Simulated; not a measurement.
## Run report: Ga15As17, geometry relaxation (part 3 of 3)

Ga15As17 (defect cell, 32 atoms in the cell); DFT PBE, scalar-relativistic, plane waves, PAW, no spin polarisation; cutoff 420 eV, 2×2×2 k-mesh, Gaussian smearing of 0.02 eV. The structure derives from an entry of the Crystallography Open Database.

### Output, continued
```
--- Relaxed structure (4 steps of the walk, 4 accepted, 0 SCFs on fresh bases) ---
  F+E_penalty+E_count = -139308.83011060 eV   max|allowed force component| = 9.754e-3 eV/Å
  atoms:
    - { symbol: As, position: [-6.342745310070064e-5, 0.25011875153557606, 0.7493153263161687] }
    - { symbol: Ga, position: [0.7479444976617454, 0.25007022868432105, 1.0008538046933864] }
    - { symbol: Ga, position: [0.499844017517037, 0.2499928326592893, 0.24941135487733876] }
    - { symbol: Ga, position: [0.2513978483041213, -0.0020583217578454827, 0.7495779262114619] }
    - { symbol: Ga, position: [0.25153155051315446, 0.25015499954566867, 0.49746978271459086] }
    - { symbol: Ga, position: [0.9999116602579572, 0.9980350962671799, 1.0009249267708458] }
    - { symbol: Ga, position: [0.7484564199172876, -0.0013250969475537278, 0.24598251807395166] }
    - { symbol: Ga, position: [0.4997455952988221, 0.7501426196374092, 0.7492755136745052] }
    - { symbol: Ga, position: [0.49618141021419876, -0.0015697669505983214, 0.49795714145200975] }
    - { symbol: Ga, position: [0.2522383581302846, 0.7537440853076106, 1.0016837814131114] }
    - { symbol: Ga, position: [-0.0003618728412788097, 0.7499972986500276, 0.24935763641033232] }
    - { symbol: Ga, position: [0.7477404365031874, 0.501746586030635, 0.7494835235759474] }
    - { symbol: Ga, position: [0.7483149245952646, 0.7464372070648053, 0.49797067287957175] }
    - { symbol: Ga, position: [0.5036779680013942, 0.5023730386819422, 1.0018362378765955] }
    - { symbol: Ga, position: [0.2520033156009306, 0.5021599387973281, 0.2530157505276511] }
    - { symbol: Ga, position: [-5.7003895836387625e-5, 0.5016522244077758, 0.4976241242357002] }
    - { symbol: As, position: [-4.972908387068653e-5, 0.513607307231364, 0.7497693310034271] }
    - { symbol: As, position: [0.7516213965867625, 0.5008210788219707, 0.0002158979955165785] }
    - { symbol: As, position: [0.4989246228020432, 0.4982322043080308, 0.24857179069954233] }
    - { symbol: As, position: [0.2634775076420795, 0.2502055753308223, 0.7497228298238323] }
    - { symbol: As, position: [0.25059173782586064, 0.500808203182761, 0.5011881780302667] }
    - { symbol: As, position: [-7.674713079025564e-6, 0.25006762018881573, 0.012466273928504648] }
    - { symbol: As, position: [0.7491919016507591, 0.250148416992934, 0.2504401186075495] }
    - { symbol: As, position: [0.5008561540566241, -0.000633916548110347, 0.7494799470929506] }
    - { symbol: As, position: [0.5009860134671804, 0.2500415967738821, 0.498735560920597] }
    - { symbol: As, position: [0.2506879745818448, 0.0017737718980720268, 0.0003002313947955415] }
    - { symbol: As, position: [-7.097607935724337e-5, -0.0005948301700772068, 0.2504644616006772] }
    - { symbol: As, position: [0.7490088865775961, 0.7511789392513516, 0.7494578569564736] }
    - { symbol: As, position: [0.736296330161582, -0.013515182672935833, 0.48600038917950295] }
    - { symbol: As, position: [0.49905891283802306, 0.7491799643859671, -0.0023288841465269605] }
    - { symbol: As, position: [0.24794243244720268, 0.7490577449712403, 0.24846824808812126] }
    - { symbol: As, position: [-0.0001227598864193824, 0.7510817020403417, 0.49875603332160223] }
```

### Trajectory as extended XYZ (Å, eV, eV/Å), 4 frames, from step=1 to step=4
```
32
Lattice="-5.7454 5.7454 -5.7454 5.7454 -5.7454 -5.7454 -5.7454 -5.7454 5.7454" Properties=species:S:1:pos:R:3:forces:R:3 step=1 energy=-139308.37342
As   -2.8685   -5.8238    2.9134    0.6468   1.3458  -0.6789
Ga   -8.6181   -2.8727    0.0000   -0.0690   0.0932  -0.1113
Ga   -2.8727    0.0000   -2.8727    0.0568  -0.0065  -0.0030
Ga   -5.7454   -2.8727    2.8727    0.2018  -0.2072  -0.1712
Ga   -2.8727   -2.8727    0.0000    0.2523   0.1591  -0.2130
Ga   -5.7454   -5.7454   -5.7454   -0.0441   0.0942   0.0050
Ga   -5.7454    2.8727   -2.8727    0.0740   0.0630  -0.0220
Ga   -2.8727   -5.7454   -2.8727   -0.0116  -0.0084   0.0376
Ga   -5.7454    0.0000    0.0000    0.0752  -0.0203   0.0786
Ga   -2.8727   -8.6181    0.0000    0.0423   0.0689   0.0024
Ga    2.8727   -5.7454   -2.8727   -0.0127   0.0507  -0.0036
Ga   -5.7454   -2.8727   -2.8727   -0.0736   0.1054  -0.1012
Ga   -2.8727   -2.8727   -5.7454   -0.0685   0.1049   0.1081
Ga   -5.7454   -5.7454    0.0000   -0.0326  -0.1014  -0.0993
Ga    0.0000   -2.8727   -2.8727   -0.0699  -0.0652  -0.0694
Ga    0.0000   -5.7454    0.0000    0.2885   0.3613  -0.3091
As   -1.4009   -7.1274    1.3824    0.2573  -1.3149  -0.1725
As   -1.4363    1.4363   -7.1817   -0.0491   0.0433  -0.0578
As   -1.4363   -1.4363   -4.3090   -0.0146   0.0714   0.0410
As   -4.2635   -4.3260    1.3589   -0.8211   0.3902   0.2949
As   -1.4363   -4.3090   -1.4363    0.0505   0.0443  -0.0344
As    1.4403   -1.3860   -1.4965   -1.1149  -1.4644   1.4138
As   -4.3090    1.4363   -4.3090   -0.0378   0.0217  -0.0234
As   -7.1817   -1.4363    1.4363   -0.0062   0.0289  -0.0433
As   -4.3090   -1.4363   -1.4363   -0.0357   0.0322  -0.0186
As   -1.4363    1.4363   -1.4363    0.0118  -0.0230  -0.0309
As   -1.4363   -1.4363    1.4363    0.0117  -0.0500  -0.0097
As   -4.3090   -4.3090   -4.3090    0.0321  -0.0185  -0.0247
As   -7.1400    1.4863   -1.3808    0.3120   0.2129   0.2273
As    1.4363   -1.4363   -7.1817    0.0139   0.0150  -0.0430
As    1.4363   -4.3090   -4.3090    0.0930   0.0134   0.0675
As    1.4363   -7.1817   -1.4363    0.0416  -0.0398  -0.0357
32
Lattice="-5.7454 5.7454 -5.7454 5.7454 -5.7454 -5.7454 -5.7454 -5.7454 5.7454" Properties=species:S:1:pos:R:3:forces:R:3 step=2 energy=-139308.80089
As   -2.8871   -5.7638    2.8937    0.2875   0.3316  -0.2049
Ga   -8.6060   -2.8886    0.0165   -0.0515   0.0707  -0.0600
Ga   -2.8754    0.0092   -2.8787   -0.0165   0.0007   0.0018
Ga   -5.7631   -2.8517    2.8811   -0.0194   0.0315  -0.0400
Ga   -2.8785   -2.8626   -0.0174    0.0130   0.0158  -0.0244
Ga   -5.7635   -5.7348   -5.7268    0.0629  -0.0603  -0.0575
Ga   -5.7173    2.8924   -2.8818   -0.0254  -0.0154   0.0016
Ga   -2.8604   -5.7412   -2.8719    0.0190   0.0028  -0.0376
Ga   -5.7053    0.0096    0.0299   -0.0034   0.0067   0.0078
Ga   -2.8841   -8.6431   -0.0411    0.0517   0.0365   0.0329
Ga    2.8850   -5.7511   -2.8763    0.0184  -0.0118   0.0061
Ga   -5.7142   -2.8952   -2.8722   -0.0237   0.0351  -0.0530
Ga   -2.8630   -2.8425   -5.7178    0.0089   0.0077   0.0080
Ga   -5.7711   -5.7449   -0.0338   -0.0004   0.0295  -0.0009
Ga   -0.0236   -2.8986   -2.8880    0.0574   0.0795   0.0019
Ga    0.0089   -5.7603   -0.0177    0.0335   0.0345  -0.0327
As   -1.3737   -7.2717    1.3575   -0.0250  -0.0274   0.0478
As   -1.4465    1.4492   -7.2031    0.0260  -0.0944   0.0282
As   -1.4296   -1.4106   -4.2969   -0.0335  -0.0446  -0.0063
As   -4.4024   -4.2363    1.3608    0.0624  -0.0934   0.0165
As   -1.4336   -4.3109   -1.4322   -0.0762  -0.0672  -0.0030
As    1.3804   -1.4911   -1.4015   -0.1916  -0.1940   0.2882
As   -4.3184    1.4302   -4.3196    0.0608  -0.0318   0.0666
As   -7.1778   -1.4219    1.4270   -0.0397   0.0051   0.0736
As   -4.3109   -1.4225   -1.4447    0.0426   0.0048  -0.0259
As   -1.4307    1.4257   -1.4518   -0.0554   0.0088   0.0018
As   -1.4377   -1.4506    1.4330   -0.0309   0.0693   0.0407
As   -4.2877   -4.3168   -4.3172   -0.0056  -0.0092   0.0467
As   -7.0754    1.5382   -1.3290   -0.1027  -0.1247  -0.1039
As    1.4444   -1.4209   -7.1933    0.0389   0.0216   0.0227
As    1.4685   -4.3007   -4.2907   -0.0676  -0.0650  -0.0377
As    1.4545   -7.1889   -1.4452   -0.0140   0.0465  -0.0046
32
Lattice="-5.7454 5.7454 -5.7454 5.7454 -5.7454 -5.7454 -5.7454 -5.7454 5.7454" Properties=species:S:1:pos:R:3:forces:R:3 step=3 energy=-139308.83011
As   -2.8677   -5.7425    2.8684    0.0015   0.0047   0.0034
Ga   -8.6108   -2.8898    0.0163   -0.0026  -0.0055   0.0036
Ga   -2.8685    0.0025   -2.8751   -0.0064   0.0014  -0.0015
Ga   -5.7628   -2.8504    2.8741    0.0058  -0.0026  -0.0033
Ga   -2.8661   -2.8502   -0.0242   -0.0041  -0.0005   0.0044
Ga   -5.7615   -5.7399   -5.7283   -0.0015   0.0019   0.0032
Ga   -5.7210    2.8945   -2.8793    0.0031   0.0008  -0.0002
Ga   -2.8662   -5.7435   -2.8762   -0.0070   0.0002   0.0045
Ga   -5.7207   -0.0012    0.0192    0.0054   0.0011  -0.0015
Ga   -2.8737   -8.6364   -0.0247   -0.0015  -0.0042   0.0054
Ga    2.8784   -5.7438   -2.8743   -0.0064  -0.0034  -0.0054
Ga   -5.7194   -2.8927   -2.8727   -0.0022   0.0008   0.0015
Ga   -2.8718   -2.8502   -5.7269   -0.0038   0.0029  -0.0012
Ga   -5.7634   -5.7484   -0.0242    0.0043   0.0034   0.0026
Ga   -0.0164   -2.8909   -2.8793    0.0027  -0.0039   0.0004
Ga    0.0235   -5.7416   -0.0228    0.0048   0.0021   0.0015
As   -1.3566   -7.2589    1.3571    0.0068  -0.0003  -0.0066
As   -1.4422    1.4397   -7.1945    0.0023   0.0018   0.0000
As   -1.4321   -1.4242   -4.3009    0.0041  -0.0021  -0.0032
As   -4.3837   -4.2312    1.3561    0.0003   0.0066  -0.0038
As   -1.4419   -4.3171   -1.4376    0.0018   0.0016  -0.0009
As    1.3652   -1.5084   -1.3651   -0.0068  -0.0097   0.0041
As   -4.3061    1.4283   -4.3027   -0.0007  -0.0006  -0.0011
As   -7.1873   -1.4248    1.4321   -0.0005  -0.0016   0.0001
As   -4.3072   -1.4237   -1.4495    0.0037  -0.0013  -0.0003
As   -1.4318    1.4284   -1.4488    0.0023  -0.0005   0.0001
As   -1.4420   -1.4360    1.4428   -0.0023  -0.0009   0.0010
As   -4.2935   -4.3184   -4.3132   -0.0042   0.0019  -0.0004
As   -7.1002    1.5157   -1.3604    0.0028   0.0013  -0.0036
As    1.4504   -1.4237   -7.1850   -0.0010  -0.0008   0.0012
As    1.4516   -4.3066   -4.3006   -0.0027   0.0040  -0.0032
As    1.4504   -7.1815   -1.4490    0.0019   0.0012  -0.0006
32
Lattice="-5.7454 5.7454 -5.7454 5.7454 -5.7454 -5.7454 -5.7454 -5.7454 5.7454" Properties=species:S:1:pos:R:3:forces:R:3 step=4 energy=-139308.83011
As   -2.8677   -5.7425    2.8684    0.0018   0.0050   0.0031
Ga   -8.6108   -2.8898    0.0163   -0.0026  -0.0055   0.0037
Ga   -2.8685    0.0025   -2.8751   -0.0065   0.0014  -0.0014
Ga   -5.7628   -2.8504    2.8741    0.0057  -0.0026  -0.0034
Ga   -2.8661   -2.8502   -0.0242   -0.0040  -0.0004   0.0044
Ga   -5.7615   -5.7399   -5.7283   -0.0014   0.0018   0.0032
Ga   -5.7210    2.8945   -2.8793    0.0030   0.0008  -0.0002
Ga   -2.8662   -5.7435   -2.8762   -0.0070   0.0003   0.0044
Ga   -5.7207   -0.0012    0.0192    0.0052   0.0010  -0.0016
Ga   -2.8737   -8.6364   -0.0247   -0.0013  -0.0041   0.0055
Ga    2.8784   -5.7438   -2.8743   -0.0064  -0.0034  -0.0053
Ga   -5.7194   -2.8927   -2.8727   -0.0022   0.0008   0.0015
Ga   -2.8718   -2.8502   -5.7269   -0.0039   0.0027  -0.0013
Ga   -5.7634   -5.7484   -0.0242    0.0044   0.0034   0.0026
Ga   -0.0164   -2.8909   -2.8793    0.0028  -0.0038   0.0004
Ga    0.0235   -5.7416   -0.0228    0.0050   0.0023   0.0015
As   -1.3566   -7.2589    1.3571    0.0069  -0.0004  -0.0066
As   -1.4422    1.4397   -7.1945    0.0023   0.0017   0.0000
As   -1.4321   -1.4242   -4.3009    0.0041  -0.0021  -0.0032
As   -4.3837   -4.2312    1.3561    0.0003   0.0066  -0.0039
As   -1.4419   -4.3171   -1.4376    0.0017   0.0016  -0.0010
As    1.3652   -1.5084   -1.3651   -0.0068  -0.0098   0.0042
As   -4.3061    1.4283   -4.3027   -0.0006  -0.0006  -0.0011
As   -7.1873   -1.4248    1.4321   -0.0006  -0.0016   0.0002
As   -4.3072   -1.4237   -1.4495    0.0037  -0.0013  -0.0003
As   -1.4318    1.4284   -1.4488    0.0023  -0.0005   0.0001
As   -1.4420   -1.4360    1.4428   -0.0023  -0.0008   0.0010
As   -4.2935   -4.3184   -4.3132   -0.0043   0.0019  -0.0004
As   -7.1002    1.5157   -1.3604    0.0027   0.0012  -0.0036
As    1.4504   -1.4237   -7.1850   -0.0010  -0.0008   0.0012
As    1.4516   -4.3066   -4.3006   -0.0028   0.0040  -0.0032
As    1.4504   -7.1815   -1.4490    0.0019   0.0013  -0.0006
```

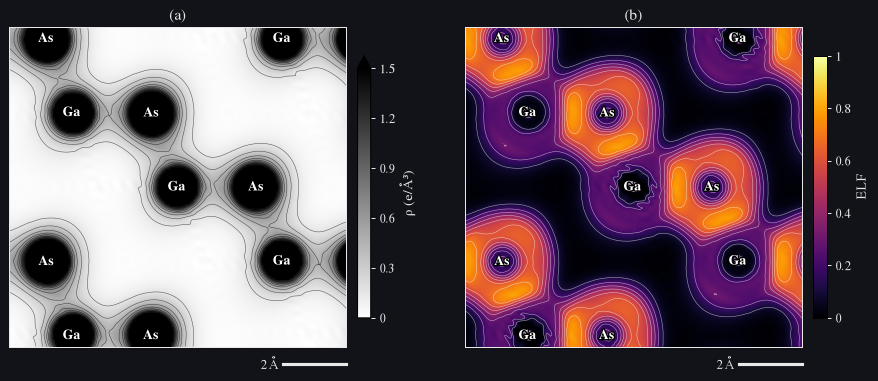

Fig. 1: (a) valence electron density; (b) electron localisation function on the (100) plane of the calculation cell. Atoms in the plane: Ga and As. The density dies away to nearly zero in the voids. The strong features right at Ga lie inside the PAW spheres (semicore, d or f shells) and say nothing about bonding. Core electrons are frozen (PAW), so the fields are smoothed inside the atomic spheres.

A run of the PBE relaxation behind this (32 atoms in its input) took 75 s on 8 threads of Intel Xeon Platinum 8259CL (Skylake/Cascade Lake), with a peak memory of 3.9 GiB. Command: `dft run input.yaml --threads 8 --pin off --max-ram 22528MiB --backend cpu --events-out ev --progress --plain --runs-dir out`. The host was shared with other jobs. The program was a development build.
